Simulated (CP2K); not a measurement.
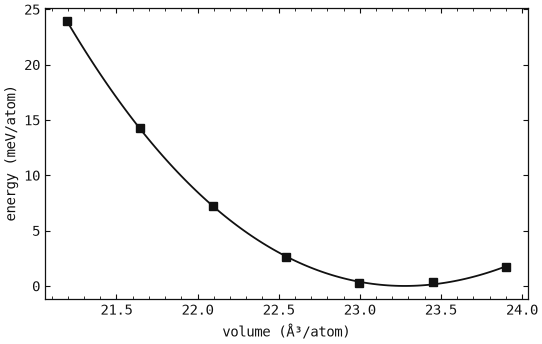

The figure shows the energy against volume for Mg, space group P6_3/mmc (No. 194).

Structure:
```
CELL_PARAMETERS angstrom
3.17683 0.00000 0.00000
-1.58841 2.75121 0.00000
0.00000 0.00000 10.31886
ATOMIC_POSITIONS crystal
Mg 0.66667 0.33333 0.75000
Mg 0.00000 0.00000 0.50000
Mg 0.33333 0.66667 0.25000
Mg 0.00000 0.00000 0.00000
```

Computed with CP2K 2026.2: DFT in Gaussian orbitals with a plane-wave density, no spin polarisation; energies at scaled volumes of the given cell, shape and fractions fixed, counted from the fit's minimum, third-order Birch-Murnaghan fit. Level: PBEsol.

| setting | value |
| --- | --- |
| k mesh | 10×10×3 |
| occupations | Fermi–Dirac |
| smearing width | 0.05 eV |
| potentials | GTH PBE with UZH TZVP basis |
| density cutoff | 19050 eV |
| program settings | ngrids 4, basis sets Mg TZVP-MOLOPT-PBE-GTH-q10, cutoff ry 1400 Ry, rel cutoff ry 60 Ry |

From this curve and the settings, what does the calculation give for the pressure at the same points?

The pressure falls from 3.94 GPa at volume 21.19 Å³/atom to −0.78 GPa at 23.90 Å³/atom, and changes sign near 23.33 Å³/atom.

| volume (Å³/atom) | pressure (GPa) |
| --- | --- |
| 21.19 | 3.94 |
| 21.65 | 2.95 |
| 22.10 | 2.05 |
| 22.55 | 1.23 |
| 23.00 | 0.49 |
| 23.45 | −0.17 |
| 23.90 | −0.78 |

Limits of the calculation: the atomic fractions, and in a volume scan the shape, are frozen while scaling, which makes layered, chain and framework solids too stiff.

Timing: the PBEsol equation of state behind this (4 atoms in its input) needed 2.3 min (wall time) on 3 threads of Arm Neoverse V2. The host was shared, so the time is rough.
